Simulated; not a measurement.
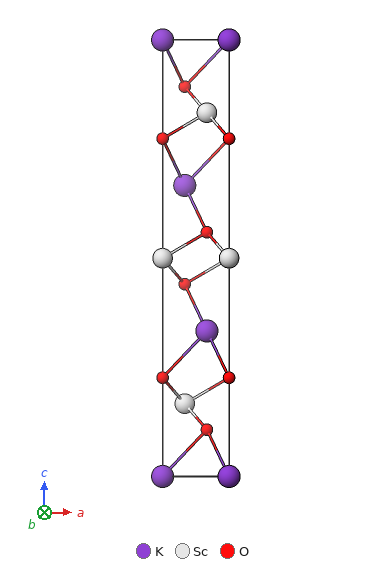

Ball-and-stick drawing of the structure, looking along the b axis. Atoms at the boundary of the conventional unit cell (the box) are drawn once for each face, edge or corner they touch.

The cell is given by a = 3.22 Å, b = 3.22 Å, c = 18.32 Å, α = 90.00°, β = 90.00°, γ = 120.00°.

Contacts drawn as bonds: K–O up to 3.41 Å, O–Sc up to 2.72 Å (cut-off distances).

The composition is KScO$_{2}$.

Q: What are the crystal system and the lattice centring?

A: Rhombohedral (trigonal R) lattice; the crystal system is trigonal.

Q: Does the bonding give isolated units, chains, sheets or a framework?

A: With all bonds counted the structure is a three-dimensional framework. Leaving out the bonds to K, what remains is ScO2 layers parallel to (001).

The initial geometry was a structure listed in the Materials Project. Earlier steps of the study may have refined or changed the cell and positions. A calculation with the program used it as input.

Time and hardware: a run of the PBE single point behind this (4 atoms in its input) took 2.1 s of wall time on one thread of Arm Neoverse V1. The host was shared with other jobs. The program was a development build.
